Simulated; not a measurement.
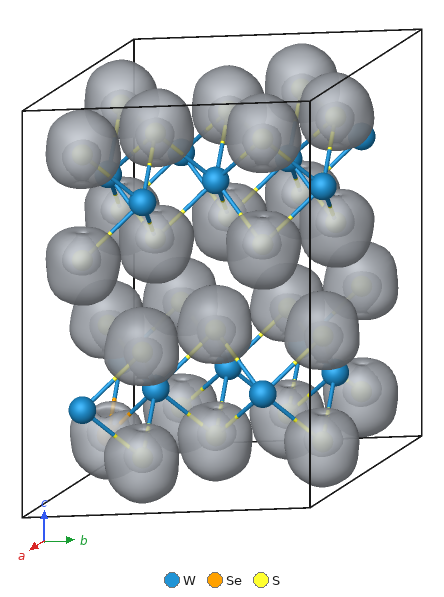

The picture shows: W14SeS27 (cell with a defect). Isosurface of the electron localisation function at 0.7 (grey), seen slightly off an axis. Core shells and regions of very low density are left out. Sticks mark near contacts.

Computed with DFT PBE+D3(BJ), scalar-relativistic, plane waves, PAW.

Input

```
crystal:
  lattice:
    - [-1.5770488198, -8.1945860457, 0.0]
    - [7.885244099, 2.7315286819, 0.0]
    - [0.0, 0.0, 12.1424799523]
  atoms:
    - { symbol: W, position: [0.4761904762, 0.0952380952, 0.7500135161] }
    - { symbol: W, position: [0.619047619, 0.5238095238, 0.7500135161] }
    - { symbol: W, position: [0.1904761905, 0.2380952381, 0.7500135161] }
    - { symbol: W, position: [0.7619047619, 0.9523809524, 0.7500135161] }
    - { symbol: W, position: [0.3333333333, 0.6666666667, 0.7500135161] }
    - { symbol: W, position: [0.9047619048, 0.380952381, 0.7500135161] }
    - { symbol: W, position: [0.0476190476, 0.8095238095, 0.7500135161] }
    - { symbol: W, position: [0.6666666667, 0.3333333333, 0.2499864839] }
    - { symbol: W, position: [0.8095238095, 0.7619047619, 0.2499864839] }
    - { symbol: W, position: [0.380952381, 0.4761904762, 0.2499864839] }
    - { symbol: W, position: [0.9523809524, 0.1904761905, 0.2499864839] }
    - { symbol: W, position: [0.5238095238, 0.9047619048, 0.2499864839] }
    - { symbol: W, position: [0.0952380952, 0.619047619, 0.2499864839] }
    - { symbol: W, position: [0.2380952381, 0.0476190476, 0.2499864839] }
    - { symbol: Se, position: [0.4761904762, 0.0952380952, 0.1203027779] }
    - { symbol: S, position: [0.619047619, 0.5238095238, 0.1203027779] }
    - { symbol: S, position: [0.1904761905, 0.2380952381, 0.1203027779] }
    - { symbol: S, position: [0.7619047619, 0.9523809524, 0.1203027779] }
    - { symbol: S, position: [0.3333333333, 0.6666666667, 0.1203027779] }
    - { symbol: S, position: [0.9047619048, 0.380952381, 0.1203027779] }
    - { symbol: S, position: [0.0476190476, 0.8095238095, 0.1203027779] }
    - { symbol: S, position: [0.6666666667, 0.3333333333, 0.6203295902] }
    - { symbol: S, position: [0.8095238095, 0.7619047619, 0.6203295902] }
    - { symbol: S, position: [0.380952381, 0.4761904762, 0.6203295902] }
    - { symbol: S, position: [0.9523809524, 0.1904761905, 0.6203295902] }
    - { symbol: S, position: [0.5238095238, 0.9047619048, 0.6203295902] }
    - { symbol: S, position: [0.0952380952, 0.619047619, 0.6203295902] }
    - { symbol: S, position: [0.2380952381, 0.0476190476, 0.6203295902] }
    - { symbol: S, position: [0.4761904762, 0.0952380952, 0.3796704098] }
    - { symbol: S, position: [0.619047619, 0.5238095238, 0.3796704098] }
    - { symbol: S, position: [0.1904761905, 0.2380952381, 0.3796704098] }
    - { symbol: S, position: [0.7619047619, 0.9523809524, 0.3796704098] }
    - { symbol: S, position: [0.3333333333, 0.6666666667, 0.3796704098] }
    - { symbol: S, position: [0.9047619048, 0.380952381, 0.3796704098] }
    - { symbol: S, position: [0.0476190476, 0.8095238095, 0.3796704098] }
    - { symbol: S, position: [0.6666666667, 0.3333333333, 0.8796972221] }
    - { symbol: S, position: [0.8095238095, 0.7619047619, 0.8796972221] }
    - { symbol: S, position: [0.380952381, 0.4761904762, 0.8796972221] }
    - { symbol: S, position: [0.9523809524, 0.1904761905, 0.8796972221] }
    - { symbol: S, position: [0.5238095238, 0.9047619048, 0.8796972221] }
    - { symbol: S, position: [0.0952380952, 0.619047619, 0.8796972221] }
    - { symbol: S, position: [0.2380952381, 0.0476190476, 0.8796972221] }
  host:
    lattice:
      - [3.1540976396, 0.0, 0.0]
      - [-1.5770488198, 2.7315286819, 0.0]
      - [0.0, 0.0, 12.1424799523]
    atoms:
      - { symbol: W, position: [0.3333333333, 0.6666666667, 0.7500135161] }
      - { symbol: W, position: [0.6666666667, 0.3333333333, 0.2499864839] }
      - { symbol: S, position: [0.3333333333, 0.6666666667, 0.1203027779] }
      - { symbol: S, position: [0.6666666667, 0.3333333333, 0.6203295902] }
      - { symbol: S, position: [0.3333333333, 0.6666666667, 0.3796704098] }
      - { symbol: S, position: [0.6666666667, 0.3333333333, 0.8796972221] }
basis:
  ecutwfc: 420
  xc_grid: 2
kpoints:
  mp_grid: { grid: [2, 2, 2], shift: [0.0, 0.0, 0.0] }
hamiltonian:
  xc: pbe
  dispersion: d3bj
scf:
  occupations: { method: gaussian, width: 0.01 }
output:
  forces: true
  stress: false
  eigenvalues: true
  charged_corrections:
    defect_position: [0.47619048, 0.0952381, 0.12030278]
    epsilon: [[14.173, 0.0, 0.0], [0.0, 14.173, 0.0], [0.0, 0.0, 6.6586]]
  write_density: true
  write_potential: true
  elf: true
  volumetric_format: npy
relax:
  adjacent_minimum: "off"
  f_tol: 0.025
  max_steps: 45
```

Command:

```sh
dft run input.yaml --threads 4 --pin off --max-ram 10240MiB --backend cpu --events-out ev --progress --plain --runs-dir out
```

The fields are those of the run's last geometry, not of the input's.

### What do the ELF domains correspond to?

The ELF exceeds this value in 27 regions wrapped around S (the valence shell of each) and one region wrapped around Se (its valence shell), counted in one cell of 42 atoms. Regions shared between cells count once.

Values along the shortest contacts:
W–S (2.40 Å): the ELF peaks at about 0.85 in the valence shell of S, 0.8 Å from its nucleus, and is about 0.50 at the midpoint. W–Se (2.53 Å): the ELF is about 0.55 at the midpoint.

### Does the calculation give a band gap?

It is gapped, with a Kohn–Sham gap of 1.2 eV on the k-point mesh (the band edges may lie off the mesh, which would make the gap smaller).

A run of the PBE+D3(BJ) relaxation behind this (42 atoms in its input) took 3.3 min of wall time on 4 threads of Arm Neoverse N1, with a peak memory of 3.2 GiB. The machine was shared, and the program was a development build.
